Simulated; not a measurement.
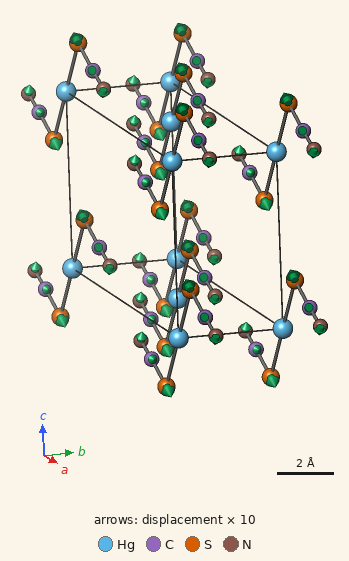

A relaxation of solid HgC2S2N2 (built on the measured structure type). The starting structure is drawn; green arrows show the displacements (the part carried along by the change of the cell is left out), 10 times their true length.

Style: ball-and-stick. Shown: the conventional cell (2 times the calculation's cell), slightly off an axis. Lengths and directions refer to the drawn axes.

Method: DFT, r2SCAN+rVV10, plane waves, PAW. Settings: plane-wave cutoff 500 eV; k-point mesh 6 × 6 × 4; occupations fermi dirac; smearing width 0.02 eV; no spin polarisation; cell and atoms relaxed; force threshold 0.005 eV/Å.

Question: Atoms of which element are displaced furthest, and by how much?

Answer: Sulfur: up to 0.057 Å, against 0.039 Å for nitrogen.

Question: Describe the change and its energy.

Answer: The largest moves relative to the cell, 0.057 Å, are those of S atoms. By element the largest moves are S 0.057 Å, N 0.039 Å, C 0.026 Å. Hg stays in place. The drawn cell changes as follows: a 10.886 → 10.731 Å (−1.4 %), b 4.011 → 3.946 Å (−1.6 %), c 6.442 → 6.335 Å (−1.7 %), β 95.9° → 94.0°; the volume changes by −4.3 %. Among the contacts that change: C–S 1.656 → 1.647 Å, C–N 1.177 → 1.171 Å. The space group stays C2/m (No. 12). After 7 accepted moves (8 points after the start) the energy has fallen by 21.4 meV per cell of the calculation. Largest force component: 0.64 eV/Å at the start, 0.0027 eV/Å at the end. The pressure goes from −1.66 to 0.01 GPa. The SCF was repeated once at an unchanged geometry on a basis and grid sized afresh for the cell, which shifted the energy by 1.3 meV per cell of the calculation at most. Cost: 2.1 min on 2 threads of AMD EPYC 7R13 Processor (Zen 3), with other jobs on the host, peak memory 1.3 GiB.
